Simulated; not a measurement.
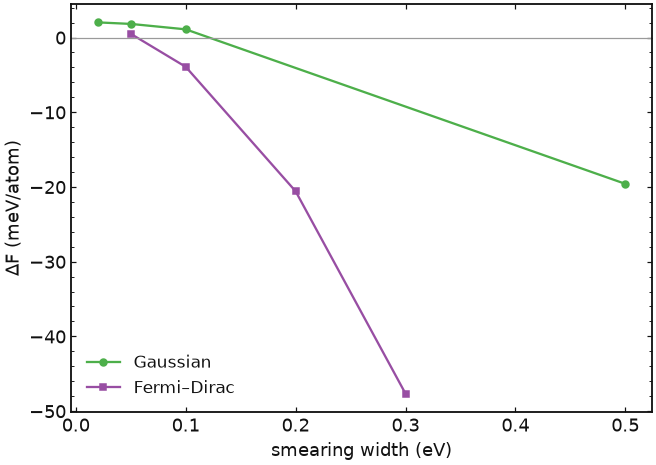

Free energy against smearing width for several smearing schemes.
- system: P (P2/m, 2 atoms in the cell)
- method: unnamed code, DFT PBE, scalar-relativistic, plane waves, PAW; cutoff 420 eV, 18×18×10 k-mesh
ΔF is counted from the tetrahedron result.

Q: How far does each scheme shift the free energy at its largest width?

A: Gaussian smearing: −20 meV/atom at 0.5 eV. Fermi–Dirac smearing: −48 meV/atom at 0.3 eV.

Run times: 9 timed runs behind this (PBE single point; inputs of 2 atoms) took 13 to 18 s of wall time each (median 14 s), on 2 threads of Arm Neoverse N1. The hosts were shared, and the program was a development build.
